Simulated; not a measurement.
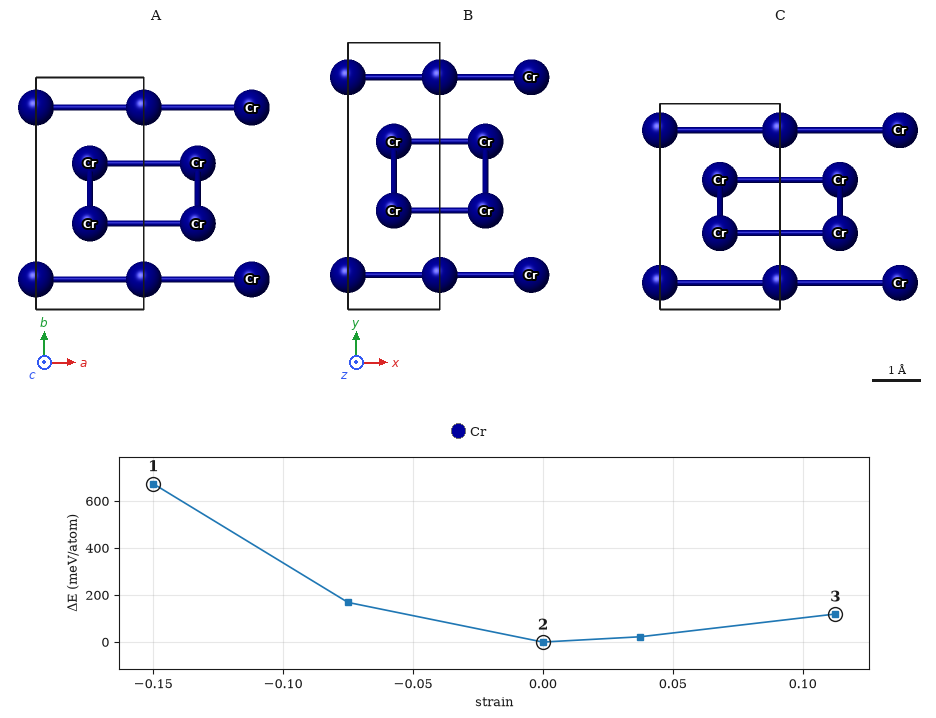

Crystalline Cr (Cmcm): the cell is strained along x and oppositely along y, with the atoms kept at their fractional coordinates. x, y and z are the Cartesian axes of the input. The frames are shuffled; the numbered points of the plot belong to them. Style: ball-and-stick. Shown: the conventional cell (2 times the calculation's cell), repeated 2 × 1 × 1 with one cell outlined, along the c axis. Lengths and directions refer to the drawn axes.

The calculation used an electronic-structure code, DFT PBE, scalar-relativistic, plane waves, PAW. (plane-wave cutoff 420 eV; k-point mesh 22 × 22 × 12; occupations gaussian; smearing width 0.15 eV; no spin polarisation). Energies (free energies at the smearing named) are counted from the cell as listed in its source, which wasn't relaxed.

Match the frames to the points.

Point 1 is frame B (the strain −0.15, 674 meV/atom); 2 is frame A (the strain 0.00, 0 meV/atom); 3 is frame C (the strain 0.1125, 119 meV/atom). Of the computed points the lowest is at the strain 0.00, 0 meV/atom. At the ends of the scan the energy is 674 meV/atom (−0.15) and 119 meV/atom (0.1125). The unrelaxed reference is under a pressure of 7.6 GPa. The distortion keeps the space group Cmcm. At the strain −0.15 the cell of the drawing goes a 2.294 → 1.950 Å, b 4.934 → 5.674 Å.

Cost: 5 of the runs behind this (PBE single point; inputs of 2 atoms) took 31 to 33 s of wall time each (median 31 s), on one thread (processor not recorded). The program was a development build.
